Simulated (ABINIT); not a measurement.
# Optical-spectrum calculation of SnSeS (part 2 of 2)

The same run, continued: SnSeS (3 atoms in the cell); Kohn-Sham DFT of a periodic cell, PBEsol, PseudoDojo NC SR PBEsol v0.4.1 standard, no spin polarisation (ABINIT 10.8.3); cutoff 1170.09 eV, 8×8×4 k-mesh, fixed occupations. The structure derives from a Materials Project entry.

Geometry of the input (Å; fractional positions):
```
3.7602  0.0000  0.0000
-1.8801  3.2564  0.0000
0.0000  0.0000  6.3640
Sn 0.3333  0.6667  0.0076
Se 0.0000  0.0000  0.7577
S  0.6667  0.3333  0.2346
```

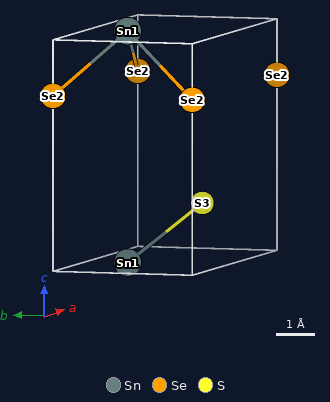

The structure (ball-and-stick view of the cell of the calculation, seen at an oblique angle; atoms are numbered from 1 in the order of the input).

### Output, continued
```
--- !ResultsGS
iteration_state: {dtset: 1, }
comment   : Summary of ground state results
lattice_vectors:
- [  7.1057533,   0.0000000,   0.0000000, ]
- [ -3.5528766,   6.1537629,   0.0000000, ]
- [  0.0000000,   0.0000000,  12.0262643, ]
lattice_lengths: [   7.10575,    7.10575,   12.02626, ]
lattice_angles: [ 90.000,  90.000, 120.000, ] # degrees, (23, 13, 12)
lattice_volume:   5.2587391E+02
convergence: {deltae:  8.811E-13, res2:  4.137E-13, residm:  7.773E-13, diffor: null, }
etotal    :  -2.10795833E+02
entropy   :   0.00000000E+00
fermie    :   1.09922676E-01
cartesian_stress_tensor: # hartree/bohr^3
- [  2.61519964E-05,   0.00000000E+00,   0.00000000E+00, ]
- [  0.00000000E+00,   2.61519967E-05,   0.00000000E+00, ]
- [  0.00000000E+00,   0.00000000E+00,  -1.28584932E-06, ]
pressure_GPa:  -5.0034E-01
xred      :
- [  3.3333E-01,   6.6667E-01,   7.6461E-03, Sn]
- [  0.0000E+00,   0.0000E+00,   7.5771E-01, Se]
- [  6.6667E-01,   3.3333E-01,   2.3464E-01,  S]
cartesian_forces: # hartree/bohr
- [ -1.01050332E-28,   6.41755797E-28,  -1.02838132E-04, ]
- [  2.02100663E-28,  -5.83414361E-28,  -1.47041962E-03, ]
- [ -1.01050332E-28,  -5.83414361E-29,   1.57325775E-03, ]
force_length_stats: {min:   1.02838132E-04, max:   1.57325775E-03, mean:   1.04883850E-03, }
...

 Integrated electronic density in atomic spheres:
 ------------------------------------------------
 Atom  Sphere_radius  Integrated_density
    1        2.00000         10.47900959
    2        2.00000         13.23324040
    3        2.00000          3.83977728
================================================================================

 ----iterations are completed or convergence reached----

 Mean square residual over all n,k,spin=   14.677E-16; max=  77.726E-14
 reduced coordinates (array xred) for    3 atoms
       0.333333333333      0.666666666667      0.007646060000
       0.000000000000      0.000000000000      0.757710400000
       0.666666666667      0.333333333333      0.234644540000
 rms dE/dt=  8.6424E-03; max dE/dt=  1.7687E-02; dE/dt below (all hartree)
    1      -0.000000000000      0.000000000000      0.001239686045
    2      -0.000000000000      0.000000000000      0.017686582488
    3      -0.000000000000      0.000000000000     -0.018917486054

 cartesian coordinates (angstrom) at end:
    1     -0.00000000000000     2.17095404532720     0.04865971703508
    2      0.00000000000000     0.00000000000000     4.82208793267826
    3      1.88010135373097     1.08547702266360     1.49328372001076

 cartesian forces (hartree/bohr) at end:
    1     -0.00000000000000     0.00000000000000    -0.00010283813155
    2      0.00000000000000    -0.00000000000000    -0.00147041961875
    3     -0.00000000000000    -0.00000000000000     0.00157325775030
 frms,max,avg= 7.1862906E-04 1.5732578E-03   0.000E+00  0.000E+00 -2.434E-07 h/b

 cartesian forces (eV/Angstrom) at end:
    1     -0.00000000000000     0.00000000000000    -0.00528814934330
    2      0.00000000000000    -0.00000000000000    -0.07561201690492
    3     -0.00000000000000    -0.00000000000000     0.08090016624822
 frms,max,avg= 3.6953392E-02 8.0900166E-02   0.000E+00  0.000E+00 -1.252E-05 e/A
 length scales=  1.000000000000  1.000000000000  1.000000000000 bohr
              =  0.529177210544  0.529177210544  0.529177210544 angstroms
 Fermi (or HOMO) energy (hartree) =   0.10992   Average Vxc (hartree)=  -0.35558
 Eigenvalues (hartree) for nkpt=  30  k points:
 kpt#   1, nband= 18, wtk=  0.00781, kpt=  0.0000  0.0000  0.1250 (reduced coord)
  -1.60465   -1.60465   -1.60334   -1.60334   -1.60287   -0.66408   -0.66408   -0.66274
  -0.66207   -0.66207   -0.39334   -0.33141   -0.09732    0.07582    0.07582    0.08852
   0.10843    0.10843
 prteigrs : prtvol=0 or 1, do not print more k-points.

--- !EnergyTerms
iteration_state     : {dtset: 1, }
comment             : Components of total free energy in Hartree
kinetic             :  1.29381018925700E+02
hartree             :  7.17317191785116E+01
xc                  : -4.89551409644894E+01
Ewald energy        : -1.03572191149789E+02
psp_core            :  4.81549614128767E+00
local_psp           : -1.90802223143037E+02
non_local_psp       : -7.33945115639431E+01
total_energy        : -2.10795832575759E+02
total_energy_eV     : -5.73604681926213E+03
band_energy         : -2.38702510134144E+01
...

 Cartesian components of stress tensor (hartree/bohr^3)
  sigma(1 1)=  2.61519964E-05  sigma(3 2)=  0.00000000E+00
  sigma(2 2)=  2.61519967E-05  sigma(3 1)=  0.00000000E+00
  sigma(3 3)= -1.28584932E-06  sigma(2 1)=  0.00000000E+00

-Cartesian components of stress tensor (GPa)         [Pressure= -5.0034E-01 GPa]
- sigma(1 1)=  7.69418297E-01  sigma(3 2)=  0.00000000E+00
- sigma(2 2)=  7.69418306E-01  sigma(3 1)=  0.00000000E+00
- sigma(3 3)= -3.78309931E-02  sigma(2 1)=  0.00000000E+00

================================================================================
== DATASET  2 ==================================================================

--- !DatasetInfo
iteration_state: {dtset: 2, }
dimensions: {natom: 3, nkpt: 30, mband: 34, nsppol: 1, nspinor: 1, nspden: 1, mpw: 7117, }
cutoff_energies: {ecut:  43.0, pawecutdg:  -1.0, }
electrons: {nelect:   3.60000000E+01, charge:   0.00000000E+00, occopt:   1.00000000E+00, tsmear:   1.00000000E-02, }
meta: {optdriver: 0, ionmov: 0, optcell: 0, iscf: -2, paral_kgb: 0, }
...

 mkfilename : getden/=0, take file _DEN from output of DATASET   1.

 Real(R)+Recip(G) space primitive vectors, cartesian coordinates (Bohr,Bohr^-1):
 R(1)=  7.1057533  0.0000000  0.0000000  G(1)=  0.1407310  0.0812511  0.0000000
 R(2)= -3.5528766  6.1537629  0.0000000  G(2)=  0.0000000  0.1625022  0.0000000
 R(3)=  0.0000000  0.0000000 12.0262643  G(3)=  0.0000000  0.0000000  0.0831513
 Unit cell volume ucvol=  5.2587391E+02 bohr^3
 Angles (23,13,12)=  9.00000000E+01  9.00000000E+01  1.20000000E+02 degrees

 getcut: wavevector=  0.0000  0.0000  0.0000  ngfft=  45  45  72
         ecut(hartree)=     43.000   => boxcut(ratio)=   2.02816
--------------------------------------------------------------------------------

================================================================================
 Non-SCF case, kpt    1 (  0.00000  0.00000  0.12500), residuals and eigenvalues=
  3.49E-13  5.37E-13  8.83E-13  2.69E-13  1.69E-13  8.05E-13  2.43E-13  5.93E-13
  2.65E-13  3.76E-13  7.77E-13  4.78E-13  2.28E-13  3.88E-13  3.62E-13  3.36E-13
  4.70E-13  8.10E-13  5.45E-13  5.16E-13  7.44E-13  4.39E-13  6.52E-13  9.67E-13
  6.90E-13  5.31E-13  6.54E-13  6.16E-13  5.52E-13  6.28E-13  9.42E-13  8.00E-13
  1.41E-12  1.39E-04
 -1.6046E+00 -1.6046E+00 -1.6033E+00 -1.6033E+00 -1.6029E+00 -6.6408E-01
 -6.6408E-01 -6.6274E-01 -6.6207E-01 -6.6207E-01 -3.9334E-01 -3.3141E-01
 -9.7323E-02  7.5822E-02  7.5822E-02  8.8517E-02  1.0843E-01  1.0843E-01
  1.6450E-01  2.2762E-01  2.8680E-01  2.8680E-01  4.0442E-01  4.3972E-01
  4.3972E-01  4.5077E-01  5.0958E-01  5.2060E-01  5.2060E-01  5.4571E-01
  5.5509E-01  5.5509E-01  6.0809E-01  7.3914E-01
 prteigrs : prtvol=0 or 1, do not print more k-points.

--- !ResultsGS
iteration_state: {dtset: 2, }
comment   : Summary of ground state results
lattice_vectors:
- [  7.1057533,   0.0000000,   0.0000000, ]
- [ -3.5528766,   6.1537629,   0.0000000, ]
- [  0.0000000,   0.0000000,  12.0262643, ]
lattice_lengths: [   7.10575,    7.10575,   12.02626, ]
lattice_angles: [ 90.000,  90.000, 120.000, ] # degrees, (23, 13, 12)
lattice_volume:   5.2587391E+02
convergence: {deltae:  0.000E+00, res2:  0.000E+00, residm:  1.000E-12, diffor:  0.000E+00, }
etotal    :  -2.10795833E+02
entropy   :   0.00000000E+00
fermie    :   1.09922676E-01
cartesian_stress_tensor: null
pressure_GPa: null
xred      :
- [  3.3333E-01,   6.6667E-01,   7.6461E-03, Sn]
- [  0.0000E+00,   0.0000E+00,   7.5771E-01, Se]
- [  6.6667E-01,   3.3333E-01,   2.3464E-01,  S]
cartesian_forces: null
force_length_stats: {min: null, max: null, mean: null, }
...

 Integrated electronic density in atomic spheres:
 ------------------------------------------------
 Atom  Sphere_radius  Integrated_density
    1        2.00000         10.47900959
    2        2.00000         13.23324040
    3        2.00000          3.83977728
================================================================================

 ----iterations are completed or convergence reached----

 Mean square residual over all n,k,spin=   54.455E-14; max=  99.996E-14
 reduced coordinates (array xred) for    3 atoms
       0.333333333333      0.666666666667      0.007646060000
       0.000000000000      0.000000000000      0.757710400000
       0.666666666667      0.333333333333      0.234644540000

 cartesian coordinates (angstrom) at end:
    1     -0.00000000000000     2.17095404532720     0.04865971703508
    2      0.00000000000000     0.00000000000000     4.82208793267826
    3      1.88010135373097     1.08547702266360     1.49328372001076
 length scales=  1.000000000000  1.000000000000  1.000000000000 bohr
              =  0.529177210544  0.529177210544  0.529177210544 angstroms
 Eigenvalues (hartree) for nkpt=  30  k points:
 kpt#   1, nband= 34, wtk=  0.00781, kpt=  0.0000  0.0000  0.1250 (reduced coord)
  -1.60465   -1.60465   -1.60334   -1.60334   -1.60287   -0.66408   -0.66408   -0.66274
  -0.66207   -0.66207   -0.39334   -0.33141   -0.09732    0.07582    0.07582    0.08852
   0.10843    0.10843    0.16450    0.22762    0.28680    0.28680    0.40442    0.43972
   0.43972    0.45077    0.50958    0.52060    0.52060    0.54571    0.55509    0.55509
   0.60809    0.73914
 prteigrs : prtvol=0 or 1, do not print more k-points.

================================================================================
== DATASET  3 ==================================================================

--- !DatasetInfo
iteration_state: {dtset: 3, }
dimensions: {natom: 3, nkpt: 30, mband: 30, nsppol: 1, nspinor: 1, nspden: 1, mpw: 7117, }
cutoff_energies: {ecut:  43.0, pawecutdg:  -1.0, }
electrons: {nelect:   3.60000000E+01, charge:   0.00000000E+00, occopt:   1.00000000E+00, tsmear:   1.00000000E-02, }
meta: {optdriver: 8, wfk_task: 7, }
...

 mkfilename : getwfk/=0, take file _WFK from output of DATASET   2.

--------------------------------------------------------------------------------

 Computation of velocity matrix elements (DDK)

 Parameters extracted from the Abinit header:
    ecut:     43.0
    nkpt:    256
    mband:   34
    nsppol:  1
    nspinor: 1
    useylm:  0
    inclvkb: 2
    bmin: 1, bmax: 34
    Computing diagonal and off-diagonal matrix elements
    Between band index bmin: 1, bmax: 34

== END DATASET(S) ==============================================================
================================================================================

 -outvars: echo values of variables after computation  --------
            acell      1.0000000000E+00  1.0000000000E+00  1.0000000000E+00 Bohr
           etotal1    -2.1079583258E+02
           etotal3     0.0000000000E+00
            fcart1    -1.0105033152E-28  6.4175579718E-28 -1.0283813155E-04
                       2.0210066304E-28 -5.8341436107E-28 -1.4704196187E-03
                      -1.0105033152E-28 -5.8341436107E-29  1.5732577503E-03
            fcart3     0.0000000000E+00  0.0000000000E+00  0.0000000000E+00
                       0.0000000000E+00  0.0000000000E+00  0.0000000000E+00
                       0.0000000000E+00  0.0000000000E+00  0.0000000000E+00
            rprim      7.1057532950E+00  0.0000000000E+00  0.0000000000E+00
                      -3.5528766475E+00  6.1537628664E+00  0.0000000000E+00
                       0.0000000000E+00  0.0000000000E+00  1.2026264319E+01
           strten1     2.6151996376E-05  2.6151996660E-05 -1.2858493186E-06
                       0.0000000000E+00  0.0000000000E+00  0.0000000000E+00
           strten3     0.0000000000E+00  0.0000000000E+00  0.0000000000E+00
                       0.0000000000E+00  0.0000000000E+00  0.0000000000E+00
           xangst     -4.3781180245E-17  2.1709540453E+00  4.8659717035E-02
                       0.0000000000E+00  0.0000000000E+00  4.8220879327E+00
                       1.8801013537E+00  1.0854770227E+00  1.4932837200E+00
             xred      3.3333333333E-01  6.6666666667E-01  7.6460600000E-03
                       0.0000000000E+00  0.0000000000E+00  7.5771040000E-01
                       6.6666666667E-01  3.3333333333E-01  2.3464454000E-01
 Calculation completed.
```

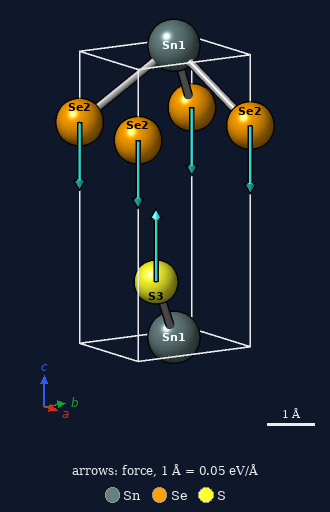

Forces on the atoms as teal arrows (ball-and-stick view of the cell of the calculation, seen slightly off an axis; atoms are numbered from 1 in the order of the input); the smallest are left out. The largest act on S3 (0.08 eV/Å); Se2 (0.08 eV/Å). The geometry is not a stationary point of this energy.

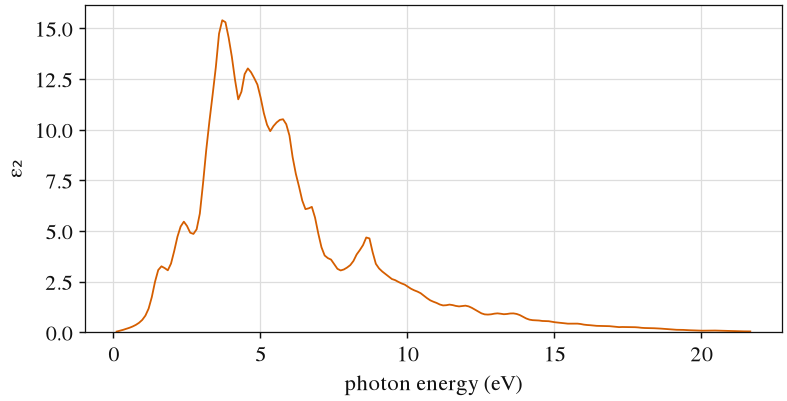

Imaginary part of the dielectric function (first component that the program prints). The highest peak, 15.4, lies at 3.70 eV.
